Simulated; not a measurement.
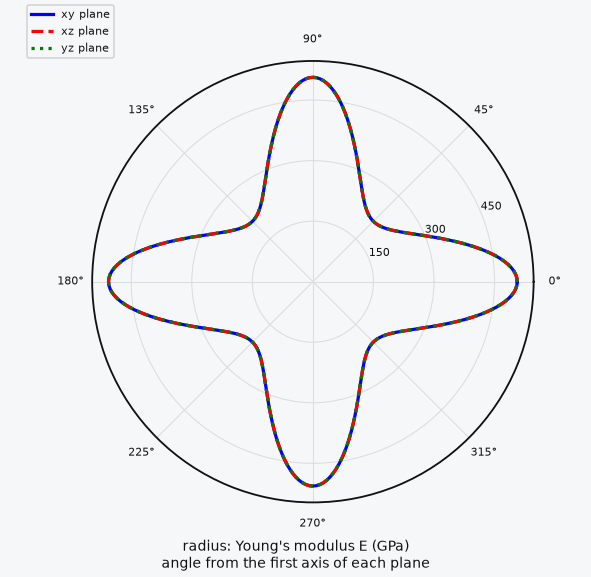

The plot gives the computed Young's modulus as a function of direction in the xy, xz and yz planes.

How it was computed, with an electronic-structure code: plane-wave DFT, no spin polarisation; elastic constants in Voigt order on the axes of the given cell. Level: PBE.

For which of these solids was it computed?
A. Si, Fd-3m (No. 227), 20.2 Å³/atom
B. CdTe, F-43m (No. 216), 32.9 Å³/atom
C. ZrO₂, Fm-3m (No. 225), 11.0 Å³/atom

C, ZrO₂: E along x, y, z: 506, 506, 506 GPa. The others give: Si, E along x, y, z: 124, 124, 124 GPa; CdTe, E along x, y, z: 19, 19, 19 GPa.

For CdTe, limits of the calculation: cell stressed by over 3 GPa.

For ZrO₂, limits of the calculation: cell stressed by over 3 GPa.

Run times: 3 timed runs behind this (PBE elastic-constant) needed 3.6 to 23 s of wall time each, on 2 threads of Arm Neoverse V1 or Intel Xeon at 2.7 GHz. Shared hosts; development build.
